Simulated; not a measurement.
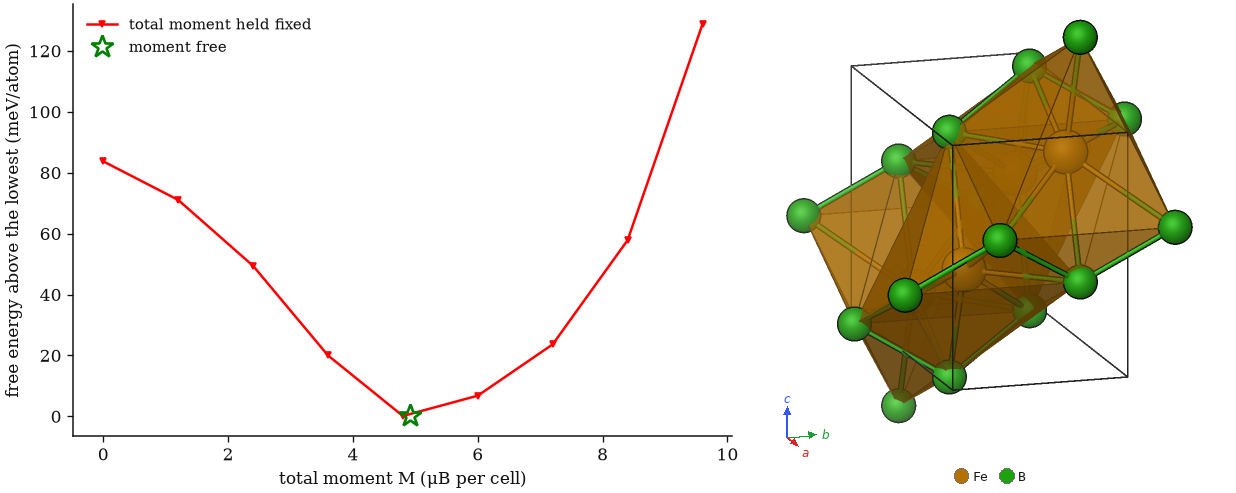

Beside the plot: the structure in its conventional cell.

Fixed-spin-moment scan.
- system: FeB (Pnma, 8 atoms in the cell)
- method: DFT, PBE, PAW, plane waves, scalar-relativistic; cutoff 420 eV, 4×7×5 k-mesh, Gaussian smearing of 0.05 eV, collinear spins

What does the curve say about the magnetic state?

Answer. Among the held moments the energy is lowest at M = 4.8 μB. The best free run ends at M = 4.9 μB, at or below every held value. Antiparallel orders weren't tried, and these are the states found from these starts; lower ones may exist.

How far does the point at M = 0 lie above the minimum?

Answer. About 84 meV/atom. That run is non-magnetic, so this is the energy of forming the moments, not the difference to an antiparallel order, which the scan doesn't reach.

Timing: 11 timed runs behind this (inputs of 8 atoms) needed 3.2 to 8.6 s of wall time each (median 5.5 s), on 2 threads (processor not recorded). The program was a development build.
